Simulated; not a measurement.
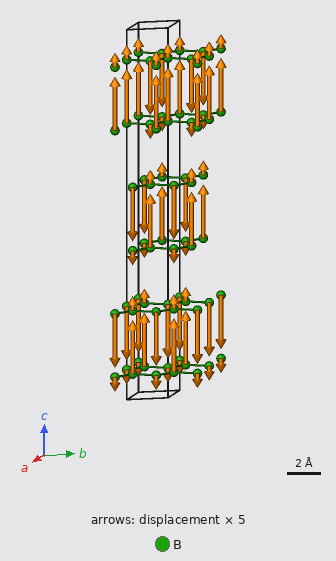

A relaxation of solid B (a generated structure, set up in R-3m) (coarse preliminary run). The starting structure is drawn; orange arrows show the displacements (the part carried along by the change of the cell is left out), 5 times their true length.

A ball-and-stick model of the conventional cell (3 times the calculation's cell), repeated 2 × 2 × 1 with one cell outlined, seen slightly off an axis. Lengths and directions refer to the drawn axes.

Case: C → B on all its sites, cell and atoms relaxed.

Computed with DFT r2SCAN, scalar-relativistic, plane waves, PAW. Settings: plane-wave cutoff 500 eV; k-point mesh 12 × 12 × 12; occupations gaussian; smearing width 0.1 eV; no spin polarisation; cell and atoms relaxed; force threshold 0.05 eV/Å; at most 60 steps.

What did the optimiser do to the structure, and how much energy did it gain?

The largest moves relative to the cell, 0.68 Å, are those of B atoms. Cell: a = b 2.610 → 2.853 Å (+9.3 %), c 23.103 → 12.440 Å (−46.2 %). Volume −35.7 %. Some distances before and after: B–B 4.234 → 1.822 Å, B–B 3.957 → 1.638 Å, B–B 3.744 → 1.650 Å, B–B 1.507 → 1.858 Å. New near contacts form: B–B (3.74 → 1.65 Å), B–B (3.96 → 1.64 Å), B–B (4.23 → 1.82 Å). Among the angles between lasting bonds that change: B–B–B 120.0° → 100.3°. The space group stays R-3m (No. 166). The energy falls by 1677 meV per atom in 20 accepted moves (21 points after the start). Largest force component: 0.015 eV/Å at the start, 0.0035 eV/Å at the end. The pressure goes from 48.76 to 0.04 GPa. The SCF was repeated once at an unchanged geometry on a basis and grid sized afresh for the cell, which shifted the energy by 0.2 meV per atom at most. The run took 5.2 min on 1 thread of Arm Neoverse V2, on a shared host, peak memory 0.49 GiB.
